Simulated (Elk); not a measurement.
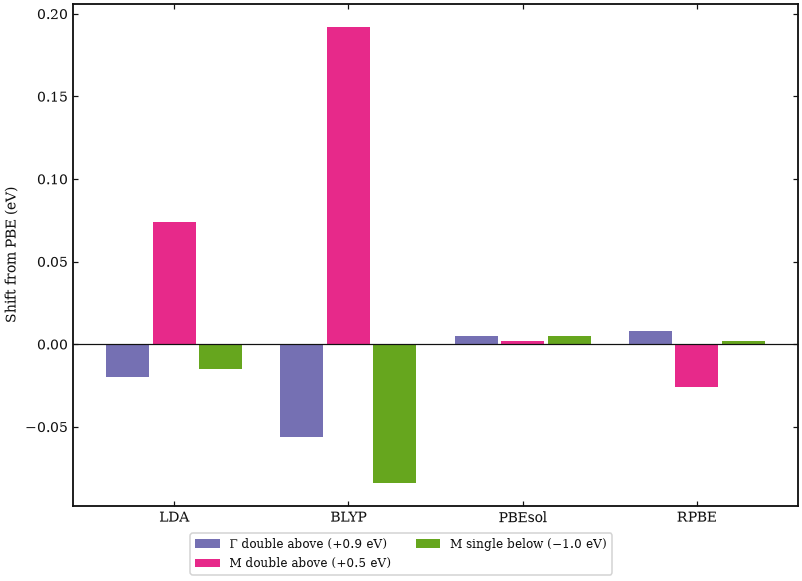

Levels near the Fermi level of CsCl-type HfPd, space group Pm-3m, 2 atoms in the cell (cubic a = 3.306 Å), a metal, by five methods on one cell, as shifts from PBE. Each level is counted from the Fermi level of its run and named by k point, degeneracy (spin aside) and side; the legend gives its PBE energy.

**Which method departs most from PBE, and how?**

BLYP: it moves Γ double above by −0.06 eV, M double above by +0.19 eV and M single below by −0.08 eV. At these levels the other methods stay within 0.07 eV of PBE.

| method | Γ double above (eV) | M double above (eV) | M single below (eV) |
| --- | --- | --- | --- |
| LDA | 0.83 | 0.62 | −1.05 |
| BLYP | 0.80 | 0.74 | −1.12 |
| PBE | 0.85 | 0.55 | −1.03 |
| PBEsol | 0.86 | 0.55 | −1.03 |
| RPBE | 0.86 | 0.52 | −1.03 |

Settings. LDA: all-electron APW+lo, 8×8×8 k mesh, Fermi-Dirac smearing of 0.05 eV (Elk 11.2.3 (patched build)). BLYP: all-electron APW+lo, 8×8×8 k mesh, Fermi-Dirac smearing of 0.05 eV (Elk 11.2.3 (patched build)). PBE: all-electron APW+lo, 8×8×8 k mesh, Fermi-Dirac smearing of 0.05 eV (Elk). PBEsol: all-electron APW+lo, 8×8×8 k mesh, Fermi-Dirac smearing of 0.05 eV (Elk 11.2.3 (patched build)). RPBE: all-electron APW+lo, 8×8×8 k mesh, Fermi-Dirac smearing of 0.05 eV (Elk 11.2.3 (patched build)). No run carries moments or holds spin-orbit coupling.

Spin-orbit coupling is left out, which matters for Hf. The cell comes from a database of computed structures, and whether it is the stable form of this composition wasn't checked. The Fermi levels are those of this mesh and smearing.

Wall time of the runs with 2 atoms in the input: PBE band structure, 7.2 s; RPBE band structure, 16 s; LDA band structure, 26 s; BLYP band structure, 39 s; PBEsol band structure, 55 s. They ran on 4 threads of various Intel Xeon processors. Launch command: `OMP_NUM_THREADS=4 elk`. Each time covers all that its run computed. The hosts were shared, so the times are rough.
